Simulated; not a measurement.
TaN: several calculations on one system

### Relaxation

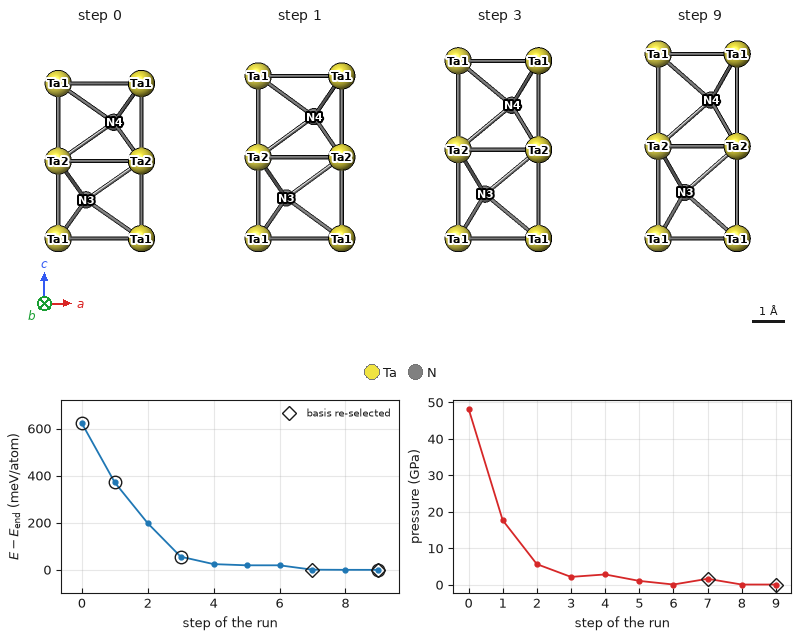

Frames of a relaxation of solid TaN (set up in P6_3/mmc) (coarse preliminary run), marked on the history of the run. Style: ball-and-stick. Shown: the cell of the calculation, along the b axis.

All numbers below come from DFT PBEsol, scalar-relativistic, plane waves, PAW.

Input
```yaml
crystal:
  lattice:
    - [3.0480019786, 0.0, 0.0]
    - [-1.5240009893, 2.6396471442, 0.0]
    - [0.0, 0.0, 4.918]
  atoms:
    - { symbol: Ta, position: [0.0, 0.0, 0.0] }
    - { symbol: Ta, position: [0.0, 0.0, 0.5] }
    - { symbol: "N", position: [0.3333333333, 0.6666666667, 0.25] }
    - { symbol: "N", position: [0.6666666667, 0.3333333333, 0.75] }
basis:
  ecutwfc: 420
kpoints:
  mp_grid: { grid: [6, 6, 4] }
hamiltonian:
  xc: pbesol
scf:
  occupations: { method: gaussian, width: 0.1 }
output:
  forces: true
  stress: true
  eigenvalues: true
relax:
  adjacent_minimum: "off"
  f_tol: 0.05
  max_steps: 80
  cell: { stress_tol: 0.5 }
```

Run as
```bash
dft run input.yaml --threads 4 --pin off --max-ram 10240MiB --backend cpu --events-out ev --progress --plain --runs-dir out
```

Question: What happens along the run?

Answer: Over 7 accepted moves (9 points after the start) the energy falls by 623 meV per atom. All forces vanish by symmetry, so only the cell relaxes. Pressure: 48.34 GPa at the start and 0.09 GPa at the end. At 2 points the geometry stayed and the basis and grid were re-selected for the new cell (energy shift of 18.6 meV per atom at most each time). No atom moves by more than 0.005 Å relative to the cell. Cell: a = b 3.048 → 2.890 Å (−5.2 %), c 4.918 → 5.854 Å (+19.0 %). Volume +7.0 %. Among the contacts that change: Ta1–Ta2 2.459 → 2.927 Å, Ta1–Ta1 3.048 → 2.890 Å, Ta1–N3 2.147 → 2.220 Å. Among the angles between lasting bonds that change: Ta1–N4–Ta2 69.9° → 82.5°, Ta1–N4–Ta1 90.5° → 81.3°, Ta1–N4–Ta2 131.6° → 135.8°. The space group stays P6_3/mmc (No. 194). Cost: 5.3 s on 4 threads of Arm Neoverse V1, on a shared host, peak memory 0.33 GiB. From step 0 to 1: volume +5.7 %, energy −252 meV per atom. From step 1 to 3: volume +1.1 %, energy −315 meV per atom. From step 3 to 9: volume +0.1 %, energy −56.0 meV per atom.

```
step  E − E(0), meV/atom  pressure, GPa  volume, Å³/atom                      note
   0                0.00          48.34            9.892                          
   1             -251.64          17.72           10.457                          
   2             -424.68           5.69           10.631                          
   3             -566.96           2.18           10.574                          
   4             -598.54           2.86           10.446                          
   5             -603.60           1.09           10.520                          
   6             -603.62           0.10           10.547                          
   7             -622.21           1.66           10.547  same geometry, new basis
   8             -622.82           0.09           10.587                          
   9             -622.96           0.09           10.587  same geometry, new basis
```

### Relaxation

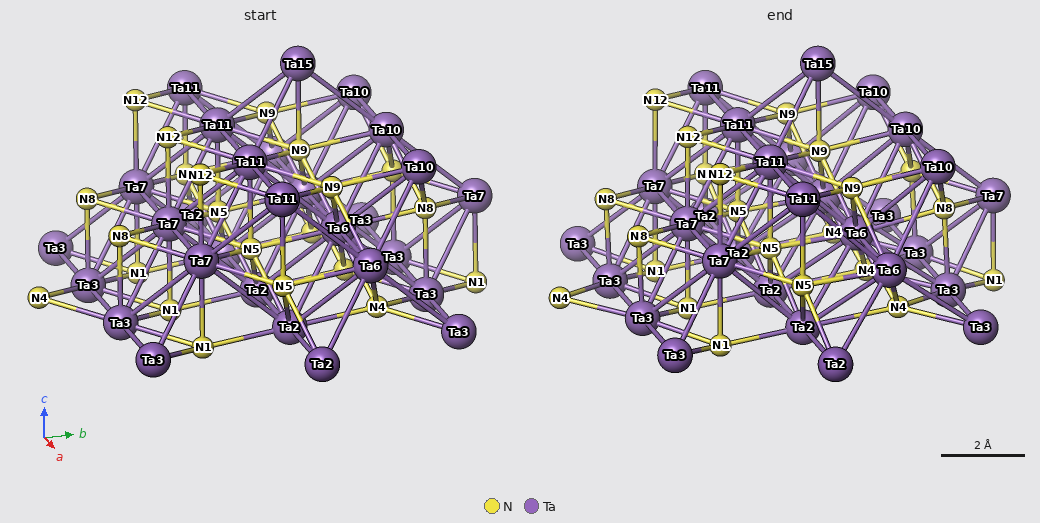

The structure of a slab of composition TaN (cut from the P6_3/mmc phase) before (left) and after (right) a relaxation, at one scale.

A ball-and-stick model of the atoms within 5.8 Å of the atom that moves most (axes of the 3 × 1 repeat of the cell, outlined in the plane, without the vacuum (origin shifted)), seen slightly off an axis.

Case: (1 0 2) slab, atoms relaxed. The slab is the (1 0 2) face of TaN.

All numbers below come from an electronic-structure code, DFT PBEsol, scalar-relativistic, plane waves, PAW.

Input
```yaml
crystal:
  lattice:
    - [2.889465742, 0.0, 0.0]
    - [0.0, 7.7068777266, 0.0]
    - [0.0, 0.0, 27.0519868579]
  atoms:
    - { symbol: "N", position: [0.5, 0.9257066405, 0.2772439614] }
    - { symbol: Ta, position: [0.5, 0.2108479686, 0.2889679634] }
    - { symbol: Ta, position: [0.0, 0.7108479686, 0.2889679634] }
    - { symbol: "N", position: [0.5, 0.4959892966, 0.3006919655] }
    - { symbol: "N", position: [0.0, 0.136554609, 0.3475879736] }
    - { symbol: Ta, position: [0.0, 0.4216959371, 0.3593119756] }
    - { symbol: Ta, position: [0.5, 0.9216959371, 0.3593119756] }
    - { symbol: "N", position: [0.0, 0.7068372652, 0.3710359776] }
    - { symbol: "N", position: [0.5, 0.3474025776, 0.4179319858] }
    - { symbol: Ta, position: [0.5, 0.6325439057, 0.4296559878] }
    - { symbol: Ta, position: [0.0, 0.1325439057, 0.4296559878] }
    - { symbol: "N", position: [0.5, 0.9176852338, 0.4413799898] }
    - { symbol: "N", position: [0.0, 0.5582505461, 0.488275998] }
    - { symbol: Ta, position: [0.0, 0.8433918742, 0.5] }
    - { symbol: Ta, position: [0.5, 0.3433918742, 0.5] }
    - { symbol: "N", position: [0.0, 0.1285332023, 0.511724002] }
    - { symbol: "N", position: [0.5, 0.7690985147, 0.5586200102] }
    - { symbol: Ta, position: [0.5, 0.0542398428, 0.5703440122] }
    - { symbol: Ta, position: [0.0, 0.5542398428, 0.5703440122] }
    - { symbol: "N", position: [0.5, 0.3393811709, 0.5820680142] }
    - { symbol: "N", position: [0.0, 0.9799464832, 0.6289640224] }
    - { symbol: Ta, position: [0.0, 0.2650878113, 0.6406880244] }
    - { symbol: Ta, position: [0.5, 0.7650878113, 0.6406880244] }
    - { symbol: "N", position: [0.0, 0.5502291394, 0.6524120264] }
    - { symbol: "N", position: [0.5, 0.1907944518, 0.6993080345] }
    - { symbol: Ta, position: [0.5, 0.4759357799, 0.7110320366] }
    - { symbol: Ta, position: [0.0, 0.9759357799, 0.7110320366] }
    - { symbol: "N", position: [0.5, 0.761077108, 0.7227560386] }
basis:
  ecutwfc: 420
kpoints:
  mp_grid: { grid: [12, 5, 1] }
hamiltonian:
  xc: pbesol
scf:
  occupations: { method: gaussian, width: 0.1 }
output:
  forces: true
  eigenvalues: true
  write_density: true
  write_potential: true
  elf: true
  volumetric_format: npy
relax:
  adjacent_minimum: "off"
  f_tol: 0.02
  max_steps: 60
efield:
  axis: 3
  dipole_correction: true
  ramp_width: 0.04
```

Command:
```bash
dft run input.yaml --threads 4 --pin off --max-ram 10240MiB --backend cpu --events-out ev --progress --plain --runs-dir out
```

> What changed between the two?

The largest moves, 0.17 Å, are those of Ta2 and Ta26. Ta2 goes within the plane. By element the largest moves are Ta 0.17 Å, N 0.08 Å. The cell stays as it was. Near-neighbour distances that change, for instance: Ta2–N4 2.220 → 2.415 Å, N1–Ta2 2.220 → 2.102 Å, Ta3–Ta7 2.889 → 2.776 Å, Ta3–N8 2.220 → 2.111 Å. Among the angles between lasting bonds that change: Ta2–N5–Ta7 135.9° → 132.1°, Ta2–N4–Ta6 81.2° → 78.0°, Ta3–N1–Ta3 81.2° → 84.3°. The energy falls by 0.622 eV per cell of the calculation in 6 accepted moves (7 points after the start). The largest force component goes from 1.4 to 0.016 eV/Å. 1 step only repeated the SCF at the same geometry. The run took 16 min on 4 threads of Arm Neoverse V1 (shared host), peak memory 2.8 GiB.

### A change

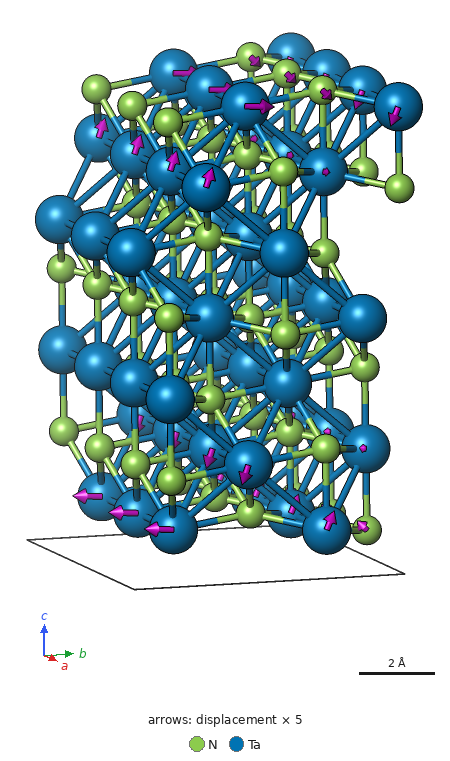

A (1 0 2) slab of TaN as cut from the relaxed bulk. The purple arrows show how the atoms are displaced, magnified 5 times. A ball-and-stick model of the 3 × 1 repeat of the cell, outlined in the plane, without the vacuum, seen slightly off an axis.

Theory: DFT PBEsol, scalar-relativistic, plane waves, PAW. Settings: plane-wave cutoff 420 eV; occupations gaussian; smearing width 0.1 eV; no spin polarisation. The k-mesh is chosen for each cell (12×5×18, 12×5×1).

Q: What was done to the structure, and with what result?

A: The atoms of the slab are relaxed at the bulk's in-plane cell. The surface energy (mean of the two faces) falls from 3.24 to 3.02 J/m². The top spacing, between the N and Ta2 planes, goes from 0.32 to 0.32 Å (+1.0 %), the bottom one (N to Ta2) from 0.32 to 0.32 Å (+1.0 %). The cell doesn't change. The largest moves relative to the layer's centre, 0.17 Å, are those of Ta atoms. Largest moves by element: Ta 0.17 Å, N 0.08 Å. Among the bonded contacts that change: N–Ta 2.220 → 2.102 to 2.415 Å, Ta–Ta 2.889 → 2.776 to 2.978 Å, Ta–Ta 2.930 → 2.828 to 2.967 Å.
